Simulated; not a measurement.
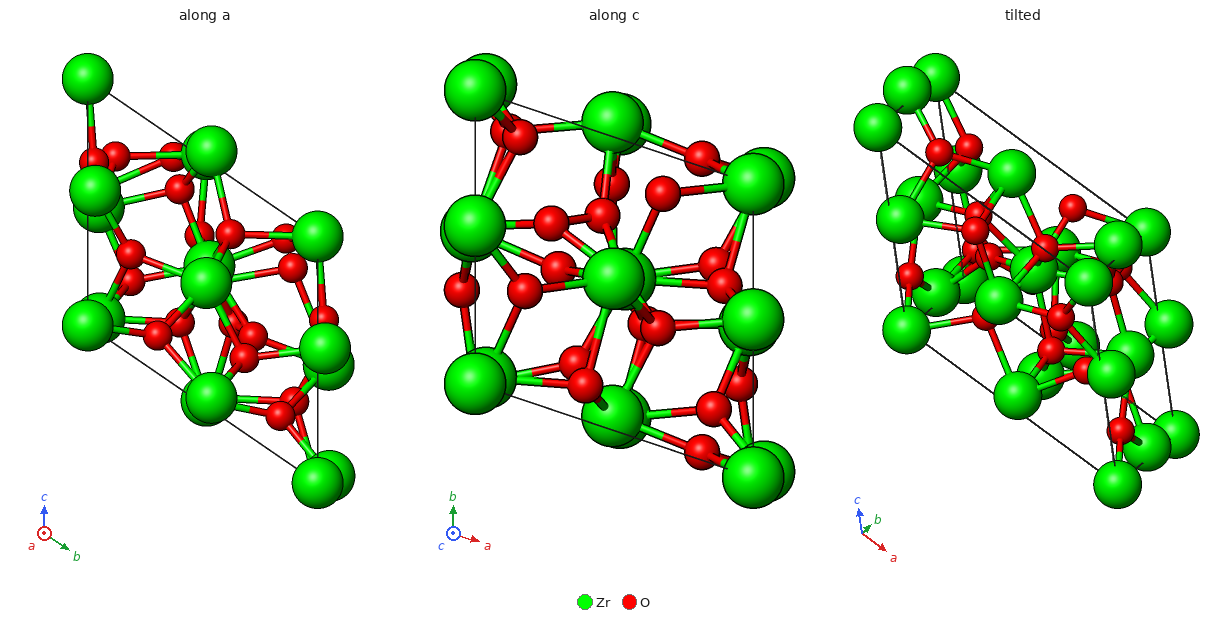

Structure drawing (ball-and-stick), viewed along the a axis, along the c axis and slightly off an axis. The box is the simulation cell; atoms on or close to its faces, edges and corners are drawn wherever they repeat. Cell: a = 7.242 Å, b = 7.242 Å, c = 7.357 Å, α = 119.48°, β = 119.48°, γ = 90.00°.

This is Zr8O17. No point symmetry survives, so the space group is P1. Atoms per cell: 25 (8 Zr, 17 O).

The model was built from a structure listed in the Materials Project, repeated into a supercell with a point defect put in. Later steps of the study changed the cell or its atoms. The program was used for an electronic-structure calculation on it.
